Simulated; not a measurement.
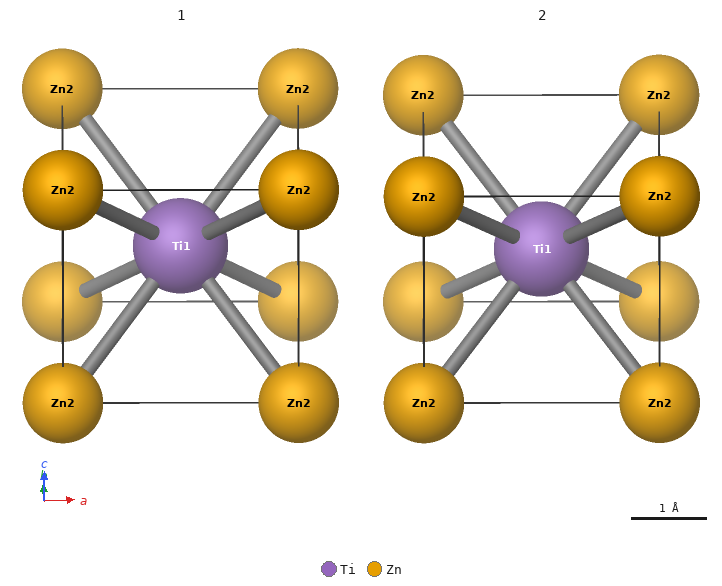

Two geometries of solid TiZn (set up in Pm-3m): one is the relaxed structure, the other was perturbed away from it. Style: ball-and-stick. Shown: the cell of the calculation, from a free direction.

Level of theory: DFT PBE, scalar-relativistic, plane waves, PAW. Set-up: plane-wave cutoff 420 eV; k-point mesh 14 × 14 × 14; occupations gaussian; smearing width 0.1 eV; no spin polarisation.

Which one is perturbed?

Structure 2 is the perturbed one. Strain along c alone, −3.0 %, is applied. Symmetry leaves the atoms no freedom, so this is a single point. Among the bonded contacts that change: Ti–Ti 3.145 → 3.051 to 3.145 Å, Ti–Zn 2.724 → 2.697 Å. The space group (tolerance 0.01 Å) goes from Pm-3m (No. 221) to P4/mmm (No. 123). Energy change: +6.4 meV per atom. Pressure: 0.0 GPa before, 3.7 GPa after. The principal stresses (compression positive) are 4.6 GPa along c and 3.3 GPa across it. All forces vanish by symmetry.

Cost: of two of the runs behind this (PBE single point; inputs of 2 atoms), the shorter took 3.5 s of wall time and the longer 4.7 s, on one thread (processor not recorded). The program was a development build.
